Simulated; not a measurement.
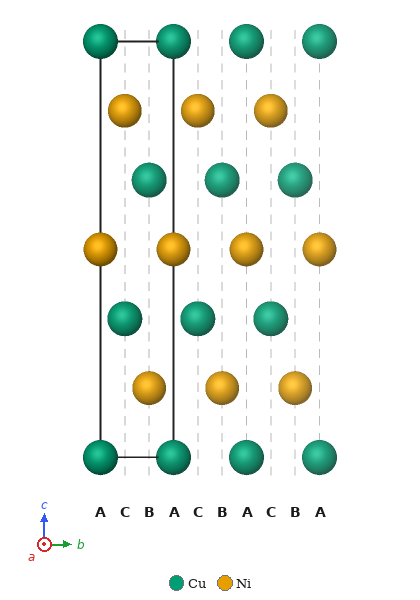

Projection along an edge of the hexagonal mesh, stacking direction c upwards. The dashed lines mark the three columns A (0, 0), B (1/3, 2/3) and C (2/3, 1/3). The sequence starts with the first layer at or above the cell's origin.

The compound is CuNi, taken as coordinates from a relaxation with the program, DFT PBEsol, scalar-relativistic, plane waves, PAW.

Q: Give the sequence of layers in one repeat, with element and column.

A: Cu(A) – Ni(B) – Cu(C) – Ni(A) – Cu(B) – Ni(C) (six layers in 12.20 Å).

Q: Taking all atoms as equal spheres, what packing is it?

A: As equal spheres, ABCABC: cubic close packing.

A run of the PBEsol cell relaxation behind this (2 atoms in its input) took 2.3 min on one thread (processor not recorded). The program was a development build.
